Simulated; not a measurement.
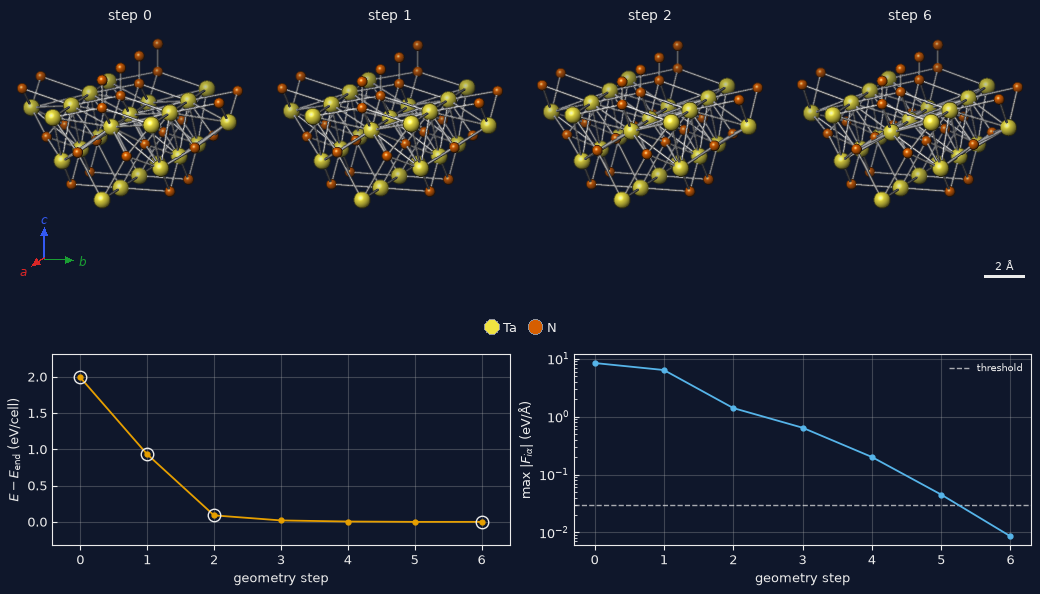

Frames of a constrained relaxation of a slab of composition Ta$_{4}$N$_{5}$ (cut from the P6/mmm phase), marked on the history of the run. Style: ball-and-stick. Shown: the atoms within 5.8 Å of the atom that moves most (axes of the 3 × 2 repeat of the cell, outlined in the plane, without the vacuum), slightly off an axis.

Case: N put at a top N site. The slab is the (1 0 0) face of TaN with N on it. 3 atoms are held fixed.

The calculation used DFT PBEsol, scalar-relativistic, plane waves, PAW.

Input file:
```yaml
crystal:
  lattice:
    - [2.903587389, 0.0, 0.0]
    - [0.0, 5.2050894135, 0.0]
    - [0.0, 0.0, 23.507739661]
  atoms:
    - { symbol: Ta, position: [0.0, 0.5, 0.3615830413] }
    - { symbol: "N", position: [0.0, 0.0, 0.3615830413] }
    - { symbol: Ta, position: [0.5, 0.0, 0.4255015596] }
    - { symbol: "N", position: [0.0, 0.2521432926, 0.4609379267] }
    - { symbol: "N", position: [0.0, 0.7478567074, 0.4609379267] }
    - { symbol: Ta, position: [0.5, 0.5, 0.5076494528] }
    - { symbol: Ta, position: [0.0, 0.0, 0.5333424101] }
    - { symbol: "N", position: [0.0, 0.5, 0.5627604636] }
    - { symbol: "N", position: [0.0, 0.5, 0.6231661011] }
basis:
  ecutwfc: 420
kpoints:
  mp_grid: { grid: [10, 6, 1] }
hamiltonian:
  xc: pbesol
scf:
  occupations: { method: gaussian, width: 0.1 }
output:
  forces: true
  eigenvalues: true
  write_density: true
  write_potential: true
  elf: true
  volumetric_format: npy
relax:
  adjacent_minimum: "off"
  f_tol: 0.03
  max_steps: 70
  constraints: [{ sites: [0, 1, 2] }]
efield:
  axis: 3
  dipole_correction: true
  ramp_width: 0.04
```

Run as
```bash
dft run input.yaml --threads 2 --pin off --max-ram 5120MiB --backend cpu --events-out ev --progress --plain --runs-dir out
```

Q: What happens along the run?

A: Over 6 geometry steps the energy falls by 1.992 eV per cell of the calculation. Largest force component left free by the constraints: 8.4 eV/Å at the start, 0.0086 eV/Å at the end. Ta6 moves most: 0.27 Å along the normal (−c). By element the largest moves are Ta 0.27 Å, N 0.19 Å. The cell doesn't change. Near-neighbour distances that change, for instance: Ta6–N8 1.946 → 2.281 Å, N8–N9 1.420 → 1.179 Å, Ta1–N4 2.668 → 2.851 Å, Ta3–Ta6 3.241 → 3.085 Å. Among the angles between lasting bonds that change: Ta6–N8–Ta6 96.5° → 79.0°, Ta1–N5–Ta6 98.7° → 88.0°, Ta6–N5–Ta7 87.9° → 98.1°. From step 0 to 1: Ta6 moves most (0.17 Å), energy −1.059 eV per cell of the calculation. From step 1 to 2: N8 moves most (0.17 Å), energy −0.843 eV per cell of the calculation. From step 2 to 6: N atoms move most (0.08 Å), energy −89.7 meV per cell of the calculation.

Limits of the set-up: the cell has an odd number of electrons but was run without spin polarisation; the periodic images lie only 2.9 Å apart, so the values are limited by the cell's size.

Timing: the PBEsol relaxation behind this (9 atoms in its input) took 1.9 min on 2 threads of Intel Xeon Platinum 8488C (Sapphire Rapids), with a peak memory of 0.75 GiB. The host was shared, so the time is rough. The program was a development build.
